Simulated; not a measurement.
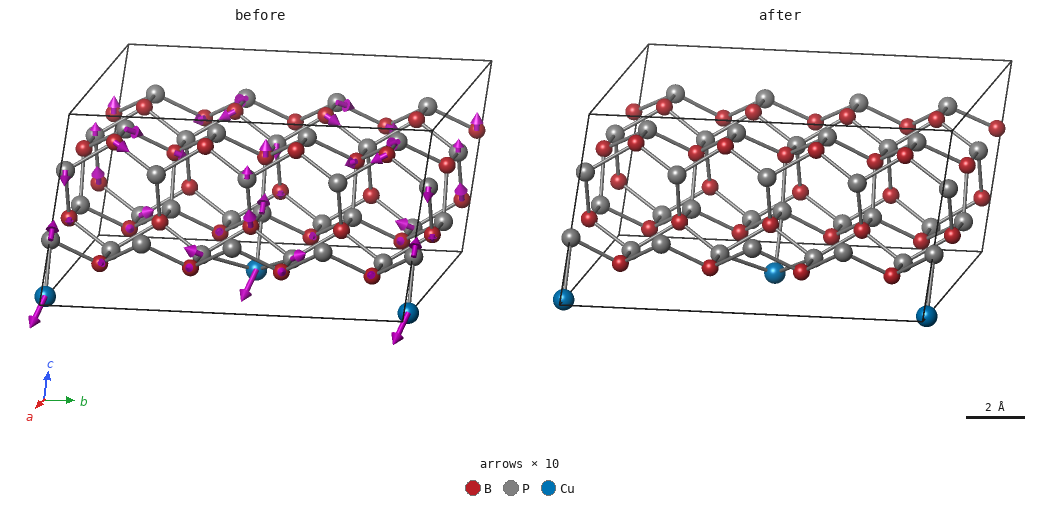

The structure of a defect cell of composition CuB16P16 before (left) and after (right) a relaxation, at one scale. The purple arrows give the displacements, magnified 10 times.

Style: ball-and-stick. Shown: the larger cell on standard axes (2 times the calculation's cell), slightly off an axis.

Case: Cu interstitial, charge +0, atoms relaxed.

Computed with an electronic-structure code, DFT PBE, scalar-relativistic, plane waves, PAW. (plane-wave cutoff 420 eV; k-point mesh 2 × 2 × 2; occupations gaussian; smearing width 0.02 eV; mesh shifted by (0.5, 0.5, 0.5); collinear spin; atoms relaxed in a fixed cell; force threshold 0.02 eV/Å; at most 60 steps)

Q: What changed between the two?

A: The Cu atom moves most: 0.13 Å roughly along [0 −1 −3]. By element the largest moves are Cu 0.13 Å, P 0.08 Å, B 0.08 Å. The cell stays as it was. Some distances before and after: Cu–P 2.091 → 2.295 Å, B–Cu 1.919 → 2.056 Å, Cu–P 2.206 → 2.313 Å, Cu–P 2.303 → 2.396 Å. Bond angles that change, for instance: P–Cu–P 170.0° → 176.7°, P–Cu–P 170.7° → 176.7°, P–B–P 109.9° → 104.9°. After 6 geometry steps the energy has fallen by 0.765 eV per cell of the calculation. Largest force component: 2.2 eV/Å at the start, 0.0033 eV/Å at the end. The program noted that the starting moments weren't kept.

Limits of the set-up: the k-point mesh may be coarse for a cell with partly filled bands; the periodic images lie only 7.7 Å apart, so the values are limited by the cell's size.

Time and hardware: a run of the PBE relaxation behind this (33 atoms in its input) took 85 s on 4 threads of Intel Xeon at 2.8 GHz (Skylake/Cascade Lake), with a peak memory of 1.3 GiB. Command: `dft run input.yaml --threads 4 --pin off --max-ram 8192MiB --backend cpu --events-out ev --progress --plain --runs-dir out`. The host was shared, and the program was a development build.
